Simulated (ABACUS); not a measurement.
## Band-structure run of CaF$_{2}$ (part 1 of 2)

- system: CaF$_{2}$ (3 atoms in the cell)
- method: Kohn-Sham DFT of a periodic cell, LDA-PW92, PseudoDojo NC SR 0.4.1 LDA stringent, no spin polarisation (ABACUS 3.10.1)

The structure derives from an entry of the Crystallography Open Database.

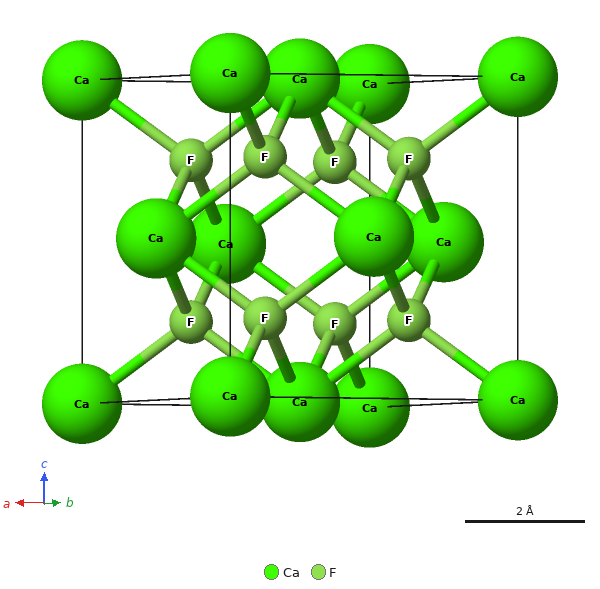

*The structure (ball-and-stick view of the cell 4 times as large as that of the calculation, set on its symmetry axes, seen at an oblique angle).*

Near neighbours in the crystal (not all of them lie inside the picture): Ca has 8 F at 2.37 Å; F has 4 Ca at 2.37 Å.

### The input
```
INPUT_PARAMETERS
suffix              CaF2
calculation         scf
basis_type          pw
pseudo_dir          ./
symmetry            1
dft_functional      LDA_X+LDA_C_PW
ecutwfc             84
pseudo_rcut         10
nspin               1
nbands              22
ks_solver           dav
smearing_method     fd
smearing_sigma      0.00367493
scf_thr             1e-08
scf_nmax            100
mixing_type         broyden
mixing_beta         0.7
cal_force           1
cal_stress          1
out_chg             1
out_pot             2
out_elf             1
```

### File STRU
```
ATOMIC_SPECIES
Ca 40.0780 Ca.upf
F 18.9984 F.upf

LATTICE_CONSTANT
1.8897261246

LATTICE_VECTORS
0.0000000000 2.7310000000 2.7310000000
2.7310000000 0.0000000000 2.7310000000
2.7310000000 2.7310000000 0.0000000000

ATOMIC_POSITIONS
Cartesian

Ca
0.0
1
0.0000000000 0.0000000000 0.0000000000 1 1 1

F
0.0
2
4.0965000000 4.0965000000 4.0965000000 1 1 1
1.3655000000 1.3655000000 1.3655000000 1 1 1
```

### File KPT
```
K_POINTS
0
Gamma
6 6 6 0 0 0
```

Hardware: 4 threads of Intel Xeon (Granite Rapids), 16 GiB of memory available, shared host.

Run as:
```bash
OMP_NUM_THREADS=1 mpirun -np 4 abacus > log
```

### Output
```
ABACUS v3.10.1

               Atomic-orbital Based Ab-initio Computation at UStc

 ------------------------------------------------------------------------------------

 READING GENERAL INFORMATION
                           global_out_dir = OUT.CaF2/
                           global_in_card = INPUT
                               pseudo_dir = ./
                              orbital_dir =
                                    DSIZE = 4
                                    GSIZE = 1

 READING UNITCELL INFORMATION
                                    ntype = 2
                  lattice constant (Bohr) = 1.88973
              lattice constant (Angstrom) = 1

 READING ATOM TYPE 1
                               atom label = Ca
                      L=0, number of zeta = 1
                      L=1, number of zeta = 1
                      L=2, number of zeta = 1
             number of atom for this type = 1

 READING ATOM TYPE 2
                               atom label = F
                      L=0, number of zeta = 1
                      L=1, number of zeta = 1
                      L=2, number of zeta = 1
             number of atom for this type = 2

                        TOTAL ATOM NUMBER = 3
CARTESIAN COORDINATES ( UNIT =       1.889726124600 Bohr ).
    atom                   x                   y                   z     mag                  vx                  vy                  vz
tauc_Ca1            0.0000000000        0.0000000000        0.0000000000  0.0000        0.0000000000        0.0000000000        0.0000000000
tauc_F1            4.0965000000        4.0965000000        4.0965000000  0.0000        0.0000000000        0.0000000000        0.0000000000
tauc_F2            1.3655000000        1.3655000000        1.3655000000  0.0000        0.0000000000        0.0000000000        0.0000000000

                          Volume (Bohr^3) = 274.911
                             Volume (A^3) = 40.7375

 Lattice vectors: (Cartesian coordinate: in unit of a_0)
                   +0              +2.731              +2.731
               +2.731                  +0              +2.731
               +2.731              +2.731                  +0
 Reciprocal vectors: (Cartesian coordinate: in unit of 2 pi/a_0)
            -0.183083           +0.183083           +0.183083
            +0.183083           -0.183083           +0.183083
            +0.183083           +0.183083           -0.183083
 The esolver type has been set to : ksdft_pw

                PAO radial cut off (Bohr) = 10

 Read in pseudopotential file is Ca.upf
                     pseudopotential type = NC
          exchange-correlation functional = SLAPWNOGXNOGC
                 nonlocal core correction = 1
                        valence electrons = 10
                                     lmax = 2
                           number of zeta = 3
                     number of projectors = 6
                           L of projector = 0
                           L of projector = 0
                           L of projector = 1
                           L of projector = 1
                           L of projector = 2
                           L of projector = 2
 XC functional updated to : LDA_X+LDA_C_PW
          exchange-correlation functional = LDA_X+LDA_C_PW
                PAO radial cut off (Bohr) = 10

 Read in pseudopotential file is F.upf
                     pseudopotential type = NC
          exchange-correlation functional = SLA PW NOGXNOGC
                 nonlocal core correction = 1
                        valence electrons = 7
                                     lmax = 2
                           number of zeta = 2
                     number of projectors = 5
                           L of projector = 0
                           L of projector = 0
                           L of projector = 1
                           L of projector = 1
                           L of projector = 2
 XC functional updated to : LDA_X+LDA_C_PW
          exchange-correlation functional = LDA_X+LDA_C_PW
     initial pseudo atomic orbital number = 13

 SETUP THE ELECTRONS NUMBER
            electron number of element Ca = 10
      total electron number of element Ca = 10
             electron number of element F = 7
       total electron number of element F = 14
            AUTOSET number of electrons:  = 24
                           occupied bands = 12
                                   NBANDS = 22
                                   NLOCAL = 27

%%%%%%%%%%%%%%%%%%%%%%%%%%%%%%%%%%%%%%%%%%%%%%%%%%%%%%%%%%%%%%%%%%%%%%%%%%%%%%%%%%%%%%%%%%%%%%%%%%%%%%%%%%
 Warning: the number of valence electrons in pseudopotential > 2 for Ca: [Ar] 4s2
 Pseudopotentials with additional electrons can yield (more) accurate outcomes, but may be less efficient.
 If you're confident that your chosen pseudopotential is appropriate, you can safely ignore this warning.
%%%%%%%%%%%%%%%%%%%%%%%%%%%%%%%%%%%%%%%%%%%%%%%%%%%%%%%%%%%%%%%%%%%%%%%%%%%%%%%%%%%%%%%%%%%%%%%%%%%%%%%%%%

 SETUP THE PLANE WAVE BASIS
 energy cutoff for charge/potential (unit:Ry) = 336
            fft grid for charge/potential = [ 45, 45, 45 ]
                        fft grid division = [ 1, 1, 1 ]
        big fft grid for charge/potential = [ 45, 45, 45 ]
                                     nbxx = 24300
                                     nrxx = 24300

 SETUP PLANE WAVES FOR CHARGE/POTENTIAL
                    number of plane waves = 28571
                         number of sticks = 1237

 PARALLEL PW FOR CHARGE/POTENTIAL
     PROC   COLUMNS(POT)             PW
        1            309           7142
        2            309           7142
        3            309           7143
        4            310           7144
 --------------- sum -------------------
        4           1237          28571
                            number of |g| = 304
                                  max |g| = 30.3016
                                  min |g| = 0

----------- Double Check Mixing Parameters Begin ------------
mixing_type: broyden
mixing_beta: 0.7
mixing_gg0: 1
mixing_gg0_min: 0.1
mixing_ndim: 8
----------- Double Check Mixing Parameters End ------------

 LATTICE VECTORS: (CARTESIAN COORDINATE: IN UNIT OF A0)
                   +0              +2.731              +2.731
               +2.731                  +0              +2.731
               +2.731              +2.731                  +0
                       right hand lattice = 1
                                   NORM_A = 3.86222
                                   NORM_B = 3.86222
                                   NORM_C = 3.86222
                           ALPHA (DEGREE) = 60
                           BETA  (DEGREE) = 60
                           GAMMA (DEGREE) = 60

 The lattice vectors have been changed (STRU_SIMPLE.cif)

(for optimal symmetric configuration:)
                             BRAVAIS TYPE = 3
                     BRAVAIS LATTICE NAME = 03. Cubic F (face-centered)
                                    ibrav = 3
                                    IBRAV = 3
                                  BRAVAIS = FACE CENTERED CUBIC
                       LATTICE CONSTANT A = 5.462
Original cell was already a primitive cell.
                        ROTATION MATRICES = 48
              PURE POINT GROUP OPERATIONS = 48
                   SPACE GROUP OPERATIONS = 48
                              POINT GROUP = O_h
               POINT GROUP IN SPACE GROUP = O_h

 SETUP K-POINTS
                                    nspin = 1
                   Input type of k points = Monkhorst-Pack(Gamma)
                                   nkstot = 216
                       right hand lattice = 1
(for reciprocal lattice: )
                             BRAVAIS TYPE = 2
                     BRAVAIS LATTICE NAME = 02. Cubic I (body-centered)
                                    ibrav = 2
                       right hand lattice = 1
(for k-lattice: )
                             BRAVAIS TYPE = 2
                     BRAVAIS LATTICE NAME = 02. Cubic I (body-centered)
                                    ibrav = 2
                       right hand lattice = 1
                        ROTATION MATRICES = 48
                               nkstot_ibz = 16
K-POINTS REDUCTION ACCORDING TO SYMMETRY
     IBZ    DIRECT_X    DIRECT_Y    DIRECT_Z  WEIGHT  ibz2bz
       1  0.00000000  0.00000000  0.00000000  0.0046       0
       2  0.16666667  0.16666667  0.16666667  0.0370       1
       3  0.33333333  0.33333333  0.33333333  0.0370       2
       4  0.50000000  0.50000000  0.50000000  0.0185       3
       5  0.16666667  0.16666667  0.00000000  0.0278       7
       6  0.33333333  0.33333333  0.16666667  0.1111       8
       7  0.50000000  0.50000000  0.33333333  0.1111       9
       8  0.50000000  0.33333333  0.33333333  0.1111      10
       9  0.33333333  0.16666667  0.16666667  0.0556      11
      10  0.33333333  0.33333333  0.00000000  0.0278      14
      11  0.50000000  0.50000000  0.16666667  0.1111      15
      12 -0.33333333  0.33333333  0.33333333  0.0556      16
      13  0.50000000  0.50000000  0.00000000  0.0139      21
      14  0.50000000  0.33333333  0.16666667  0.1111      51
      15  0.50000000  0.33333333 -0.33333333  0.1111      52
      16  0.50000000  0.33333333 -0.16666667  0.0556      58

                               nkstot now = 16
[... K-POINTS DIRECT COORDINATES: 16 rows ...]

           k-point number in this process = 16
       minimum distributed K point number = 16
[... stars of the k points ...]

[... K-POINTS CARTESIAN COORDINATES: 16 rows ...]

[... K-POINTS DIRECT COORDINATES: 16 rows ...]

 SETUP PLANE WAVES FOR WAVE FUNCTIONS
     energy cutoff for wavefunc (unit:Ry) = 84
              fft grid for wave functions = [ 45, 45, 45 ]
                    number of plane waves = 4573
                         number of sticks = 361

 PARALLEL PW FOR WAVE FUNCTIONS
     PROC   COLUMNS(POT)             PW
        1             91           1145
        2             90           1142
        3             90           1142
        4             90           1144
 --------------- sum -------------------
        4            361           4573

 SETUP NONLOCAL PSEUDOPOTENTIALS IN PLANE WAVE BASIS
 Ca non-local projectors:
 projector 1 L=0
 projector 2 L=0
 projector 3 L=1
 projector 4 L=1
 projector 5 L=2
 projector 6 L=2
 F non-local projectors:
 projector 1 L=0
 projector 2 L=0
 projector 3 L=1
 projector 4 L=1
 projector 5 L=2
      TOTAL NUMBER OF NONLOCAL PROJECTORS = 44

 Init Non-Local PseudoPotential table :
 Init Non-Local-Pseudopotential done.

                                     npwx = 901

 Make real space PAO into reciprocal space.
       max mesh points in Pseudopotential = 1001
     dq(describe PAO in reciprocal space) = 0.01
                                    max q = 1104

 number of pseudo atomic orbitals for Ca is 3
WARNING: norm of atomic wavefunction # 3 of atomic type Ca is 0.998927, renormalized

 number of pseudo atomic orbitals for F is 2

 -------------------------------------------
 SELF-CONSISTENT
 -------------------------------------------
                                 init_chg = atomic

 PW ALGORITHM --------------- ION=   1  ELEC=   1--------------------------------

 Density error is 0.288573643706
                          Error Threshold = 0.01
----------------------------------------------------------
     Energy           Rydberg                 eV
----------------------------------------------------------
 E_KohnSham     -176.0902489205      -2395.8307475573
 E_Harris       -171.7880232274      -2337.2959640489
 E_Fermi        0.2649077751         3.6042551857
----------------------------------------------------------

 PW ALGORITHM --------------- ION=   1  ELEC=   2--------------------------------

 Density error is 0.17247797722
                          Error Threshold = 0.00120239018211
----------------------------------------------------------
     Energy           Rydberg                 eV
----------------------------------------------------------
 E_KohnSham     -176.1642773348      -2396.8379558050
 E_Harris       -178.9022322529      -2434.0897435592
 E_Fermi        0.5265338290         7.1638602640
----------------------------------------------------------
```
